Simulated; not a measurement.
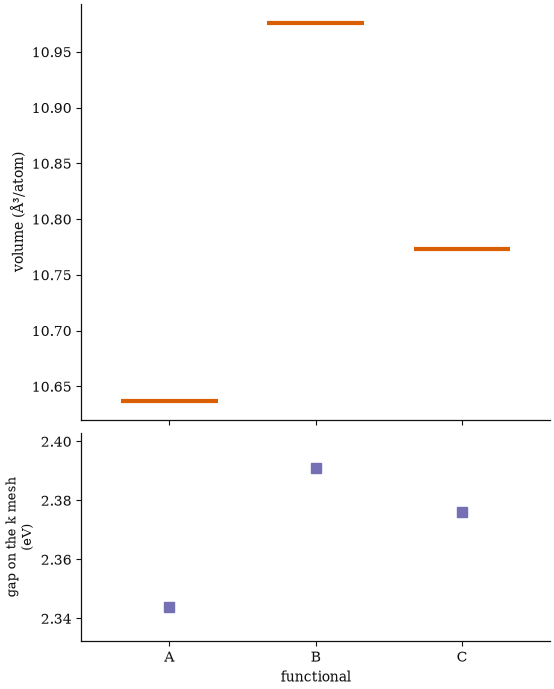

The picture above shows the volume by functional, with the gap on the k mesh below, for TiO₂, space group Pbca (No. 61). The labels are replaced by letters. In alphabetical order the cases are: PBE; PBE+D3(BJ); PBEsol.

The cell holds 24 atoms.

Calculation: volume and cell lengths of one structure relaxed by several density functionals; plane waves with PAW datasets, Γ-centred k mesh. All runs: no spin polarisation.

occupations Gaussian; smearing width 0.02 eV.

The space group named is that of the starting cell.

### Which letter stands for which functional?

A: PBEsol (10.6 Å³/atom); B: PBE (11.0 Å³/atom); C: PBE+D3(BJ) (10.8 Å³/atom).

Cost: 3 of the runs behind this (inputs of 24 atoms) needed 3.3 to 11 min of wall time each, on 4 threads of Intel Xeon at 2.5 GHz (Skylake/Cascade Lake). The hosts were shared, so the times are rough. The program was a development build.
